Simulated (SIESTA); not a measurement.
# Energy of PtTe along an even scaling of the cell

System: PtTe (P6₃/mmc, 4 atoms in the cell).
Method: Kohn-Sham DFT of a periodic cell, PBEsol, PseudoDojo 0.4 standard, converted to PSML, no spin polarisation (SIESTA 5.4.2).

The 7 runs differ only in the geometry, by an even scaling of the cell at fixed fractional positions. The structure derives from a Materials Project entry.

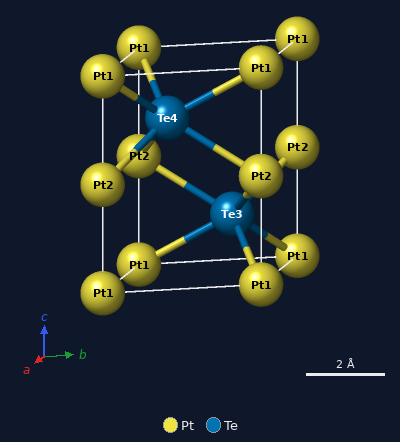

Figure 1. The structure of run 4 (ball-and-stick view of the cell of the calculation, seen slightly off an axis; atoms are numbered from 1 in the order of the input). An atom can appear more than once, as a periodic image.

**Input of run 4**
```
SystemName                      TePt
SystemLabel                     TePt
NumberOfSpecies                 2
NumberOfAtoms                   4
%block ChemicalSpeciesLabel
  1  78 Pt
  2  52 Te
%endblock ChemicalSpeciesLabel

LatticeConstant                 1.0 Ang
%block LatticeVectors
     4.2628798384     0.0000000000     0.0000000000
    -2.1314399192     3.6917622333     0.0000000000
     0.0000000000     0.0000000000     5.6617710000
%endblock LatticeVectors
AtomicCoordinatesFormat         Fractional
%block AtomicCoordinatesAndAtomicSpecies
     0.0000000000     0.0000000000     0.0000000000  1  Pt
     0.0000000000     0.0000000000     0.5000000000  1  Pt
     0.3333333333     0.6666666667     0.2500000000  2  Te
     0.6666666667     0.3333333333     0.7500000000  2  Te
%endblock AtomicCoordinatesAndAtomicSpecies

%block kgrid.MonkhorstPack
    7   0   0  0.0
    0   7   0  0.0
    0   0   5  0.0
%endblock kgrid.MonkhorstPack
XC.Functional                   GGA
XC.Authors                      PBEsol
PAO.BasisSize                   DZP
PAO.EnergyShift                 0.003 Ry
Mesh.Cutoff                     800 Ry
OccupationFunction              FD
ElectronicTemperature           0.05 eV
MaxSCFIterations                120
SCF.MustConverge                false
SCF.Mixer.Method                Pulay
SCF.Mixer.Weight                0.25
SCF.Mixer.History               8
SCF.DM.Tolerance                5.0e-05
SCF.H.Tolerance                 1.0e-03 eV
WriteForces                     true
Charge.Mulliken                 end
Charge.Hirshfeld                end
Charge.Voronoi                  end
SaveRho                         true
SaveElectrostaticPotential      true
%block PAO.Basis
  Pt 5
  n=5 0 2
    2.732 0.000
  n=6 0 2
    7.268 0.000
  n=5 1 2
    3.260 0.000
  n=6 1 1
    7.268
  n=5 2 2
    5.669 0.000
  Te 4
  n=5 0 2
    5.613 0.000
  n=5 1 2
    7.253 0.000
  n=4 2 2
    3.260 0.000
  n=5 2 1
    7.253
%endblock PAO.Basis
```

Command:
```bash
siesta TePt.fdf > TePt.out 2>&1
```

Lattice vectors (Å) and fractional positions of run 4:
```
   4.262880    0.000000    0.000000
  -2.131440    3.691762    0.000000
   0.000000    0.000000    5.661771
Pt  0.000000  0.000000  0.000000
Pt  0.000000  0.000000  0.500000
Te  0.333333  0.666667  0.250000
Te  0.666667  0.333333  0.750000
```

Run 3 has the same physical settings and fractional positions; its lattice vectors (Å) are:
```
   4.234269    0.000000    0.000000
  -2.117135    3.666985    0.000000
   0.000000    0.000000    5.623771
```

**Results, with one run withheld**

| run | volume per atom (Å³) | free energy per atom, from the lowest run given (meV) | pressure (GPa) |
| --- | --- | --- | --- |
| 1 | 20.939 | 12.95 | 6.42 |
| 2 | 21.385 | 0.00 | 2.96 |
| 3 | 21.830 | ? | ? |
| 4 | 22.276 | 0.96 | −2.95 |
| 5 | 22.721 | 12.33 | −5.15 |
| 6 | 23.167 | 29.67 | −7.31 |
| 7 | 23.612 | 52.99 | −9.24 |

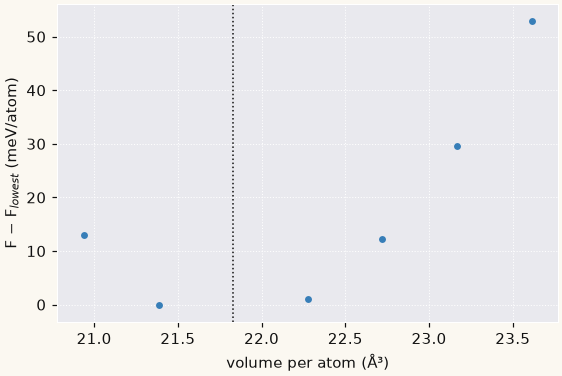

Figure 2. Free energy per atom of the runs given; the dotted line marks run 3.

Estimate the energy of run 3 from the others.

A cubic polynomial in V^(−2/3) (the Birch–Murnaghan form), fitted to the 6 runs given, misses them by at most 0.21 meV per atom. With x = V^(−2/3) − 0.12616 Å⁻², it reads F = 1.5994 − 5168 x + 1.2851e+06 x² + 6.6879e+06 x³ (meV per atom). At run 3 it gives −3.53 meV per atom, and the run itself gives −3.66. The slope of the fit gives a pressure −dF/dV of −0.19 GPa there, and the run prints −0.26 GPa. The two needn't agree exactly: the fit is approximate, and the printed stress is taken on a finite basis. The fit has its minimum at 21.801 Å³ per atom, where V d²F/dV² gives 142 GPa. Cell shape and fractional positions are held, so this is the stiffness under even scaling; the relaxed bulk modulus wasn't computed.

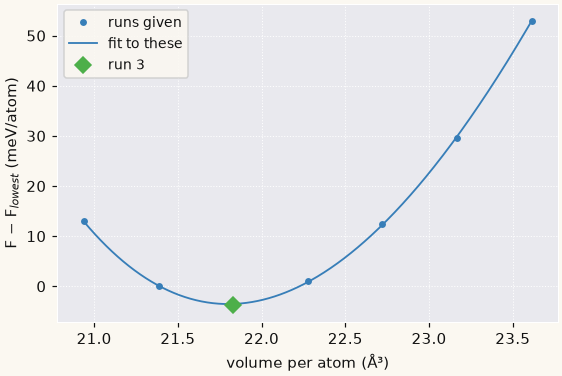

Figure 3. The fit and the withheld run.

**Some lines of the output (run 3)**
```
[...]
outcell: Cell volume (Ang**3)        :     87.3203
stepf: Fermi-Dirac step function
siesta: Etot    =    -12794.804278
siesta: FreeEng =    -12794.826131
        iscf     Eharris(eV)        E_KS(eV)     FreeEng(eV)     dDmax    Ef(eV) dHmax(eV)
siesta: E_KS(eV) =           -12801.0470
siesta: E_KS - E_eggbox =    -12801.0470
siesta: Etot    =    -12801.047031
siesta: FreeEng =    -12801.069289
siesta:         Fermi =      -3.489914
siesta: Cell volume =         87.320294 Ang**3
    Orbital volume contribution        =           3.613902 eV
```

Notes: Points of doubt noted for this run: mulliken charges of long orbitals. Spin–orbit coupling is left out, which matters for Pt. With a small basis of atomic orbitals these values can differ much from converged plane-wave results.

Cost: 7 timed runs behind this (PBEsol single point; inputs of 4 atoms) took 49 to 55 s of wall time each (median 51 s), on one thread of AMD EPYC 9R45 (Zen 5). The hosts were shared with other jobs, which can slow a run.
